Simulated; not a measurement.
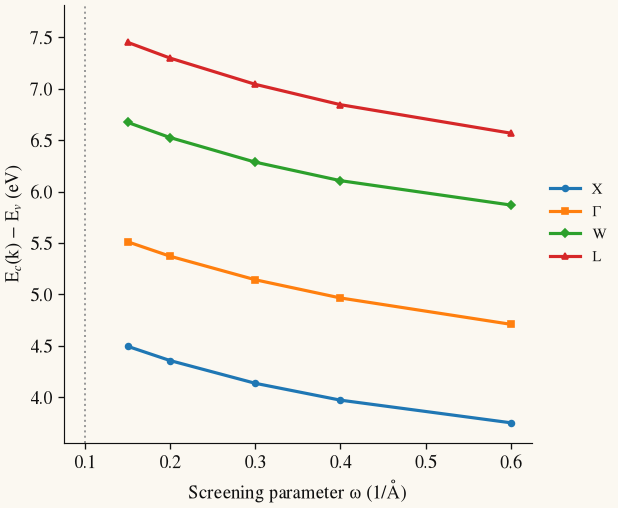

Lowest conduction level at each named k point, counted from the valence-band top at Γ. One run is left out (dotted line).

System: antifluorite-type Li₂S, space group Fm-3m (No. 225), 3 atoms in the primitive cell; cubic a = 5.689 Å. The screening parameter of a hybrid of HSE form with 25 % short-range exact exchange is varied; a larger ω cuts the exact exchange off at shorter range. The program; built-in PAW, no spin polarisation, no spin-orbit coupling, 4×4×4 k mesh, 420 eV cutoff.

| screening | X (eV) | Γ (eV) | W (eV) | L (eV) |
| --- | --- | --- | --- | --- |
| ω = 0.15 Å⁻¹ | 4.50 | 5.51 | 6.67 | 7.45 |
| ω = 0.2 Å⁻¹ | 4.36 | 5.37 | 6.53 | 7.30 |
| ω = 0.3 Å⁻¹ | 4.13 | 5.14 | 6.29 | 7.04 |
| ω = 0.4 Å⁻¹ | 3.97 | 4.96 | 6.11 | 6.85 |
| ω = 0.6 Å⁻¹ | 3.75 | 4.71 | 5.87 | 6.57 |

### Estimate the values at ω = 0.1 Å⁻¹.

Fits through the other points give 4.63 eV at X, 5.65 eV at Γ, 6.82 eV at W and 7.61 eV at L (parabolas). The run itself gives 4.66, 5.67, 6.84 and 7.62 eV, within 0.03 eV of the estimates.

### Which of these conduction levels is lowest, and does that change?

The lowest is the one at X, over the whole range, so among these points the gap stays indirect.

The k mesh is coarse, so the values aren't converged, least of all with exact exchange. The PAW data sets were made with another functional.

Timing: 6 timed runs behind this (inputs of 3 atoms) took 4.6 to 5.1 s of wall time each (median 4.6 s), on 2 threads of Intel Xeon 6975P-C (Granite Rapids). Launch command: `dft run input.yaml --threads 2 --pin off --max-ram 5632MiB --backend cpu --events-out ev --progress --plain --runs-dir out`. The hosts were shared, so the times are rough. The program was a development build.
